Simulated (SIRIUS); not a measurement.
# PbS (P-6m2) in SIRIUS: further runs, part 4 of 4

SIRIUS 7.12.0. The steps go on from the part before.

## 8. Equation of state, PBEsol, 29.08 Å³/atom (volume scaled by 1.06)

sirius.json

```json
{
  "control": {
    "processing_unit": "cpu",
    "std_evp_solver_name": "lapack",
    "gen_evp_solver_name": "lapack",
    "verbosity": 2,
    "print_forces": false,
    "ortho_rf": true,
    "use_second_variation": true,
    "rmt_max": 3.0,
    "num_bands_to_print": 24,
    "save_wf": true
  },
  "parameters": {
    "electronic_structure_method": "full_potential_lapwlo",
    "xc_functionals": ["XC_GGA_X_PBE_SOL", "XC_GGA_C_PBE_SOL"],
    "core_relativity": "dirac",
    "valence_relativity": "iora",
    "num_fv_states": 31,
    "smearing": "fermi_dirac",
    "smearing_width": 0.0018374661,
    "pw_cutoff": 20,
    "gk_cutoff": 3.41,
    "lmax_apw": 11,
    "lmax_rho": 8,
    "lmax_pot": 8,
    "num_mag_dims": 0,
    "auto_rmt": 0,
    "ngridk": [8, 8, 7],
    "shiftk": [0, 0, 0],
    "num_dft_iter": 80,
    "energy_tol": 1e-07,
    "density_tol": 1e-05,
    "use_symmetry": true
  },
  "settings": {"tol_ne": 1e-10},
  "iterative_solver": {"type": "exact"},
  "mixer": {"type": "anderson", "beta": 0.5, "max_history": 8},
  "unit_cell": {
    "lattice_vectors": [[7.8799844651, 0.0, 0.0], [-3.9399922324, 6.8242667282, 0.0], [0.0, 0.0, 7.2989984586]],
    "atom_types": ["Pb", "S"],
    "atom_files": {"Pb": "Pb.json", "S": "S.json"},
    "atoms": {"Pb": [[0.0, 0.0, 0.0]], "S": [[0.6666666667, 0.3333333333, 0.5]]}
  }
}
```

Pb.json

```json
{
  "name": "lead",
  "symbol": "Pb",
  "number": 82,
  "mass": 207.2,
  "rmin": 1e-06,
  "rmt": 2.65,
  "nrmt": 800,
  "rinf": 17.22,
  "core": "1s2s2p3s3p3d4s4p4d",
  "valence": [
    {"basis": [{"enu": -0.06, "dme": 0, "n": 0, "auto": 0}, {"enu": -0.06, "dme": 1, "n": 0, "auto": 0}]},
    {"l": 0, "n": 1, "basis": [{"enu": -0.0673, "dme": 0, "n": 0, "auto": 0}]},
    {"l": 1, "n": 2, "basis": [{"enu": 0.04, "dme": 0, "n": 0, "auto": 0}]},
    {"l": 2, "n": 3, "basis": [{"enu": 0.04, "dme": 0, "n": 0, "auto": 0}]},
    {"l": 3, "n": 4, "basis": [{"enu": 0.04, "dme": 0, "n": 0, "auto": 0}]},
    {"l": 4, "n": 5, "basis": [{"enu": 0.04, "dme": 0, "n": 0, "auto": 0}]}
  ],
  "lo": [
    {
      "l": 0,
      "basis": [{"enu": -0.0673, "dme": 0, "n": 0, "auto": 0}, {"enu": -0.0673, "dme": 1, "n": 0, "auto": 0}]
    },
    {
      "l": 0,
      "basis": [{"enu": -5.1061, "dme": 0, "n": 5, "auto": 1}, {"enu": -5.1061, "dme": 1, "n": 5, "auto": 1}]
    },
    {
      "l": 0,
      "basis": [{"enu": -5.1061, "dme": 1, "n": 5, "auto": 1}, {"enu": -0.0673, "dme": 0, "n": 0, "auto": 0}]
    },
    {
      "l": 0,
      "basis": [{"enu": -0.0673, "dme": 0, "n": 0, "auto": 0}, {"enu": 2.211, "dme": 0, "n": 0, "auto": 0}]
    },
    {"l": 1, "basis": [{"enu": 0.04, "dme": 0, "n": 0, "auto": 0}, {"enu": 0.04, "dme": 1, "n": 0, "auto": 0}]},
    {
      "l": 1,
      "basis": [{"enu": -2.9746, "dme": 0, "n": 5, "auto": 1}, {"enu": -2.9746, "dme": 1, "n": 5, "auto": 1}]
    },
    {
      "l": 1,
      "basis": [{"enu": -2.9746, "dme": 1, "n": 5, "auto": 1}, {"enu": 0.04, "dme": 0, "n": 0, "auto": 0}]
    },
    {"l": 1, "basis": [{"enu": 0.04, "dme": 0, "n": 0, "auto": 0}, {"enu": 2.6601, "dme": 0, "n": 0, "auto": 0}]},
    {"l": 2, "basis": [{"enu": 0.04, "dme": 0, "n": 0, "auto": 0}, {"enu": 0.04, "dme": 1, "n": 0, "auto": 0}]},
    {
      "l": 2,
      "basis": [{"enu": -0.6087, "dme": 0, "n": 5, "auto": 1}, {"enu": -0.6087, "dme": 1, "n": 5, "auto": 1}]
    },
    {
      "l": 2,
      "basis": [{"enu": -0.6087, "dme": 1, "n": 5, "auto": 1}, {"enu": 0.04, "dme": 0, "n": 0, "auto": 0}]
    },
    {"l": 2, "basis": [{"enu": 0.04, "dme": 0, "n": 0, "auto": 0}, {"enu": 3.0019, "dme": 0, "n": 0, "auto": 0}]},
    {"l": 3, "basis": [{"enu": 0.04, "dme": 0, "n": 0, "auto": 0}, {"enu": 0.04, "dme": 1, "n": 0, "auto": 0}]},
    {
      "l": 3,
      "basis": [{"enu": -4.7374, "dme": 0, "n": 4, "auto": 1}, {"enu": -4.7374, "dme": 1, "n": 4, "auto": 1}]
    },
    {
      "l": 3,
      "basis": [{"enu": -4.7374, "dme": 1, "n": 4, "auto": 1}, {"enu": 0.04, "dme": 0, "n": 0, "auto": 0}]
    },
    {"l": 3, "basis": [{"enu": 0.04, "dme": 0, "n": 0, "auto": 0}, {"enu": 3.3437, "dme": 0, "n": 0, "auto": 0}]},
    {"l": 4, "basis": [{"enu": 0.04, "dme": 0, "n": 0, "auto": 0}, {"enu": 0.04, "dme": 1, "n": 0, "auto": 0}]},
    {"l": 4, "basis": [{"enu": 0.04, "dme": 0, "n": 0, "auto": 0}, {"enu": 2.7741, "dme": 0, "n": 0, "auto": 0}]}
  ],
  "free_atom": [... radial grid and density of the free atom, the start of the SCF ...]
}
```

S.json

```json
{
  "name": "sulphur",
  "symbol": "S",
  "number": 16,
  "mass": 32.065,
  "rmin": 1e-06,
  "rmt": 2.29,
  "nrmt": 800,
  "rinf": 13.52,
  "core": "1s2s",
  "valence": [
    {"basis": [{"enu": -0.06, "dme": 0, "n": 0, "auto": 0}, {"enu": -0.06, "dme": 1, "n": 0, "auto": 0}]},
    {"l": 0, "n": 1, "basis": [{"enu": -0.0966, "dme": 0, "n": 0, "auto": 0}]},
    {"l": 1, "n": 2, "basis": [{"enu": 0.04, "dme": 0, "n": 0, "auto": 0}]},
    {"l": 2, "n": 3, "basis": [{"enu": 0.04, "dme": 0, "n": 0, "auto": 0}]},
    {"l": 3, "n": 4, "basis": [{"enu": 0.04, "dme": 0, "n": 0, "auto": 0}]}
  ],
  "lo": [
    {
      "l": 0,
      "basis": [{"enu": -0.0966, "dme": 0, "n": 0, "auto": 0}, {"enu": -0.0966, "dme": 1, "n": 0, "auto": 0}]
    },
    {
      "l": 0,
      "basis": [{"enu": -0.0966, "dme": 1, "n": 0, "auto": 0}, {"enu": -0.0966, "dme": 2, "n": 0, "auto": 0}]
    },
    {
      "l": 0,
      "basis": [{"enu": -0.0966, "dme": 0, "n": 0, "auto": 0}, {"enu": 2.1917, "dme": 0, "n": 0, "auto": 0}]
    },
    {"l": 1, "basis": [{"enu": 0.04, "dme": 0, "n": 0, "auto": 0}, {"enu": 0.04, "dme": 1, "n": 0, "auto": 0}]},
    {
      "l": 1,
      "basis": [{"enu": -5.4482, "dme": 0, "n": 2, "auto": 1}, {"enu": -5.4482, "dme": 1, "n": 2, "auto": 1}]
    },
    {
      "l": 1,
      "basis": [{"enu": -5.4482, "dme": 1, "n": 2, "auto": 1}, {"enu": 0.04, "dme": 0, "n": 0, "auto": 0}]
    },
    {"l": 1, "basis": [{"enu": 0.04, "dme": 0, "n": 0, "auto": 0}, {"enu": 3.5487, "dme": 0, "n": 0, "auto": 0}]},
    {"l": 2, "basis": [{"enu": 0.04, "dme": 0, "n": 0, "auto": 0}, {"enu": 0.04, "dme": 1, "n": 0, "auto": 0}]},
    {"l": 2, "basis": [{"enu": 0.04, "dme": 1, "n": 0, "auto": 0}, {"enu": 0.04, "dme": 2, "n": 0, "auto": 0}]},
    {"l": 2, "basis": [{"enu": 0.04, "dme": 0, "n": 0, "auto": 0}, {"enu": 3.0148, "dme": 0, "n": 0, "auto": 0}]},
    {"l": 3, "basis": [{"enu": 0.04, "dme": 0, "n": 0, "auto": 0}, {"enu": 0.04, "dme": 1, "n": 0, "auto": 0}]}
  ],
  "free_atom": [... radial grid and density of the free atom, the start of the SCF ...]
}
```

sirius_start.json

```json
{
  "control": {
    "processing_unit": "cpu",
    "std_evp_solver_name": "lapack",
    "gen_evp_solver_name": "lapack",
    "verbosity": 1,
    "print_forces": false,
    "ortho_rf": true,
    "use_second_variation": true,
    "rmt_max": 3.0,
    "num_bands_to_print": 24,
    "save_wf": false
  },
  "parameters": {
    "electronic_structure_method": "full_potential_lapwlo",
    "xc_functionals": ["XC_LDA_X", "XC_LDA_C_PW"],
    "core_relativity": "dirac",
    "valence_relativity": "iora",
    "num_fv_states": 31,
    "smearing": "fermi_dirac",
    "smearing_width": 0.0055123983,
    "pw_cutoff": 20,
    "gk_cutoff": 2.72,
    "lmax_apw": 11,
    "lmax_rho": 8,
    "lmax_pot": 8,
    "num_mag_dims": 0,
    "auto_rmt": 0,
    "ngridk": [3, 3, 3],
    "shiftk": [0, 0, 0],
    "num_dft_iter": 30,
    "energy_tol": 0.01,
    "density_tol": 0.05,
    "use_symmetry": true
  },
  "settings": {"tol_ne": 1e-10},
  "iterative_solver": {"type": "exact"},
  "mixer": {"type": "anderson", "beta": 0.5, "max_history": 8},
  "unit_cell": {
    "lattice_vectors": [[7.8799844651, 0.0, 0.0], [-3.9399922324, 6.8242667282, 0.0], [0.0, 0.0, 7.2989984586]],
    "atom_types": ["Pb", "S"],
    "atom_files": {"Pb": "Pb.json", "S": "S.json"},
    "atoms": {"Pb": [[0.0, 0.0, 0.0]], "S": [[0.6666666667, 0.3333333333, 0.5]]}
  }
}
```

Launch:

```console
$ OMP_NUM_THREADS=1 sirius.scf --input=sirius_start.json --output=start.json
$ OMP_NUM_THREADS=1 sirius.scf --input=sirius.json --output=output.json --task=1
```

Run time: 88 s. Hardware: 1 thread of Arm Neoverse V2, shared host; peak memory 0.58 GiB.

It converged, with:

```yaml
Free_energy: -580180.6312 eV
Band_gap_on_the_k_mesh: 0.35 eV, indirect (least direct gap 1.56 eV)
All_electrons_inside_the_program's_atomic_spheres: Pb 79.82; S 14.63 (radii Pb 2.65, S 2.29 bohr)
```

Caveat: spin-orbit coupling is left out, which moves the levels of the heavy elements; an odd mesh through Γ misses points on the zone boundary, where band edges often lie.

## 9. Equation of state, PBEsol

Potentials or basis: all-electron FP-LAPW, apw+lo standard.

This step only gathers the single runs of the series.

What came out:

* Equilibrium volume: 25.93 Å³/atom
* Bulk modulus at fixed shape and positions: 56 GPa
* Pressure derivative of the bulk modulus: 4.2

Energy against volume, from the lowest point:
```
volume (Å³/atom)  energy (meV/atom)
          25.789               0.00
          26.338               0.88
          26.887               5.70
          27.435              13.74
          27.984              24.57
          28.533              38.39
          29.082              54.43
```

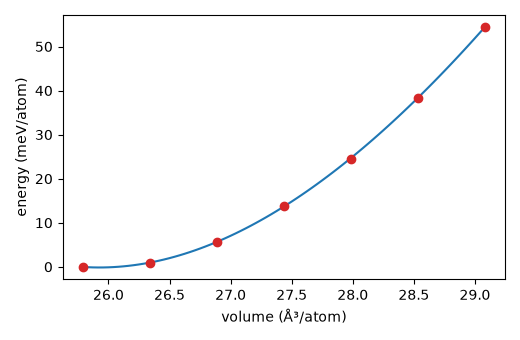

The points and the Birch-Murnaghan fit.

Caveat: the basis cutoff falls short for Ag, Pd and Pb here, so volumes come out up to a per cent or two small and moduli rough; the cell was scaled at fixed shape and fractional positions, which overstates the stiffness of a crystal with free parameters, most of all of layers and chains. Spin-orbit coupling is left out, which matters for the levels of Pb.
